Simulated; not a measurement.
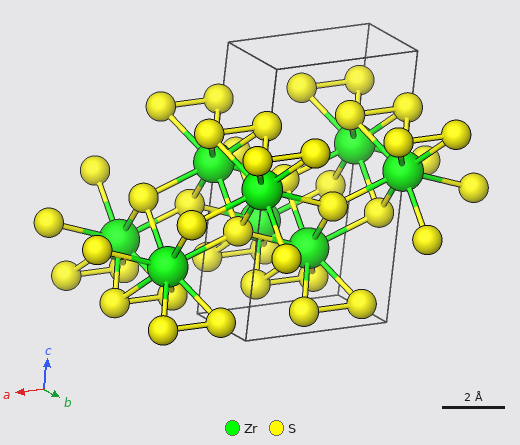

This is a crystal of ZrS3 (set up in P2_1/m). Style: ball-and-stick. Shown: the cell of the calculation, repeated 2 × 2 × 1 with one cell outlined, from a free direction.

Computed with DFT PBEsol, scalar-relativistic, plane waves, PAW. (plane-wave cutoff 420 eV; k-point mesh 6 × 8 × 4; occupations gaussian; smearing width 0.02 eV; no spin polarisation)

Change: Shear of c along a, +2.0 %, is applied. The cell is then held and the atoms relaxed.

Input
```yaml
crystal:
  lattice:
    - [5.0801243381, 0.0, 0.0]
    - [0.0, 3.6016184091, 0.0]
    - [-0.9426241889, 0.0, 9.020746527]
  atoms:
    - { symbol: Zr, position: [0.2814082241, 0.75, 0.6524195836] }
    - { symbol: Zr, position: [0.7185917759, 0.25, 0.3475804164] }
    - { symbol: S, position: [0.8876977972, 0.75, 0.1751785565] }
    - { symbol: S, position: [0.1123022028, 0.25, 0.8248214435] }
    - { symbol: S, position: [0.2386200428, 0.25, 0.445428254] }
    - { symbol: S, position: [0.7613799572, 0.75, 0.554571746] }
    - { symbol: S, position: [0.5215553883, 0.25, 0.8244340549] }
    - { symbol: S, position: [0.4784446117, 0.75, 0.1755659451] }
basis:
  ecutwfc: 420
kpoints:
  mp_grid: { grid: [6, 8, 4] }
hamiltonian:
  xc: pbesol
scf:
  occupations: { method: gaussian, width: 0.02 }
output:
  forces: true
  stress: true
  eigenvalues: true
relax:
  adjacent_minimum: "off"
  f_tol: 0.008
  max_steps: 40
```

Command:
```bash
dft run input.yaml --threads 2 --pin off --max-ram 5120MiB --backend cpu --events-out ev --progress --plain --runs-dir out
```

> Predict the response.

The drawn cell changes at constant volume: a unchanged at 5.080 Å, b unchanged at 3.602 Å, c 9.090 → 9.070 Å (−0.2 %), β 97.1° → 96.0°. The largest moves relative to the cell, 0.053 Å, are those of S3, S4, S7 and S8. S8 goes along +a. Largest moves by element: S 0.053 Å, Zr 0.024 Å. The space group stays P2_1/m (No. 11). The energy changes by less than 1 meV per atom. The gap on the k-mesh stays at 0.93 eV.

Limits of the set-up: without a dispersion correction the spacing of layers or molecules that only dispersion holds together is unreliable.

Wall-clock times with 8 atoms in the input, where recorded: PBEsol single point, 12 s; PBEsol relaxation, 40 s. They ran on 2 threads of Arm Neoverse V2. The times give a sense of scale, and aren't a controlled comparison. The hosts were shared with other jobs. The program was a development build.
